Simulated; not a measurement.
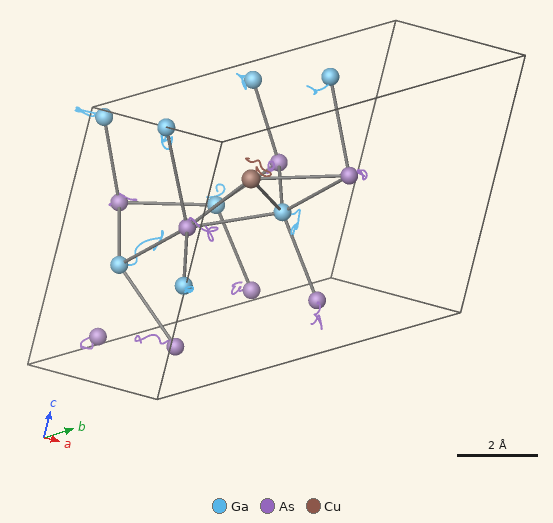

First-principles dynamics of GaAs with an interstitial Cu (17 atoms in the cell), 450 fs long. It starts from the last geometry of an earlier run, with fresh velocities. Lines trace each atom's path, in the colour of its element; spheres stand at the starting positions. Seen slightly off an axis in the reduced simulation cell.

All numbers below come from an electronic-structure code, DFT PBEsol, scalar-relativistic, plane waves, PAW. Set-up: plane-wave cutoff 420 eV; k-point mesh 2 × 2 × 2; Fermi-Dirac smearing 0.05 eV; Nosé-Hoover thermostat (NVT); set temperature 840 K; time step 3 fs; thermostat time 100.0 fs.

**How do the atoms move?**

In the second half of the run the atoms are, in the root-mean-square, this far from where they began (common drift taken out): Cu 0.85 Å, Ga 0.70 Å, As 0.62 Å. Against the typical shortest distance between atoms in the first frame, about 2.4 Å these are large excursions, but over 450 fs one can't yet tell strong vibration from the start of diffusion. Over the second half the temperature averages 830 K (spread ±123 K). The potential energy in the second half lies on average 70.0 meV per atom above the first frame.

Limits of the set-up: the k-point mesh may be coarse for a cell with partly filled bands; the periodic images lie only 8.0 Å apart, so the values are limited by the cell's size.

PAW datasets: the set soft_1.

The PBEsol dynamics run behind this (17 atoms in its input) took 28 min (wall time) on 2 threads of Arm Neoverse V1, with a peak memory of 1.3 GiB. Command: `dft run input.yaml --threads 2 --pin off --max-ram 5120MiB --backend cpu --events-out ev --progress --plain --runs-dir out`. The host was shared, and the program was a development build.
